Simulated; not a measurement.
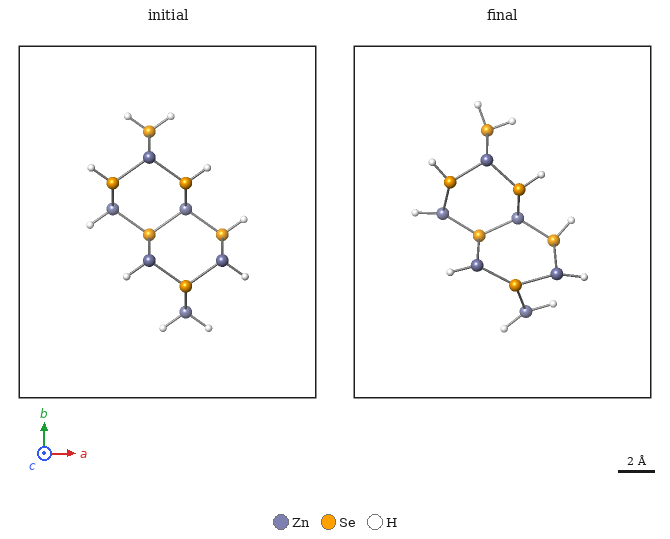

The structure of a wire of composition Zn3H5Se3 before (left) and after (right) a relaxation, at one scale.

Style: ball-and-stick. Shown: the cell of the calculation, with the vacuum cut short (origin shifted), along the c axis.

Case: wire along [1 1 0], 12 atoms a period, capped with H.

The calculation used DFT PBE, scalar-relativistic, plane waves, PAW. Settings: plane-wave cutoff 420 eV; k-point mesh 1 × 1 × 8; occupations gaussian; smearing width 0.05 eV; no spin polarisation; cell relaxed at fixed a, b, alpha, beta, gamma; force threshold 0.02 eV/Å; at most 45 steps.

Summarise the run.

Answer. The run was cut off at its time limit before the relaxation converged, so the last structure is only a point on the way. The atom that moves furthest relative to the centre of the atoms is an H atom (1.46 Å). Largest moves by element: H 1.46 Å, Zn 0.74 Å, Se 0.38 Å. Along the periodic axis the drawn cell goes c 4.053 → 4.482 Å (+10.6 %). Near-neighbour distances that change, for instance: Se–Zn 2.482 → 2.911 Å, Se–Zn 2.482 → 2.870 Å, Se–Zn 2.482 → 2.782 Å, Se–Zn 2.482 → 2.750 Å. Bond angles that change, for instance: H–Zn–H 109.5° → 157.6°, Se–Zn–H 109.5° → 157.5°, Se–Zn–H 109.5° → 150.6°. The energy falls by 1.905 eV per cell of the calculation in 22 accepted moves (24 points after the start). The largest force component goes from 1.4 to 0.055 eV/Å. The line search rejected the trial steps at points 6, 11 of the run, counted from 0.

Cost: the PBE cell relaxation behind this (22 atoms in its input) was stopped at its time limit after 27 min of wall time on 4 threads of Arm Neoverse V2, with a peak memory of 3.4 GiB. Command: `dft run input.yaml --threads 4 --pin off --max-ram 11264MiB --backend cpu --events-out ev --progress --plain --runs-dir out`. The host was shared with other jobs. The program was a development build.
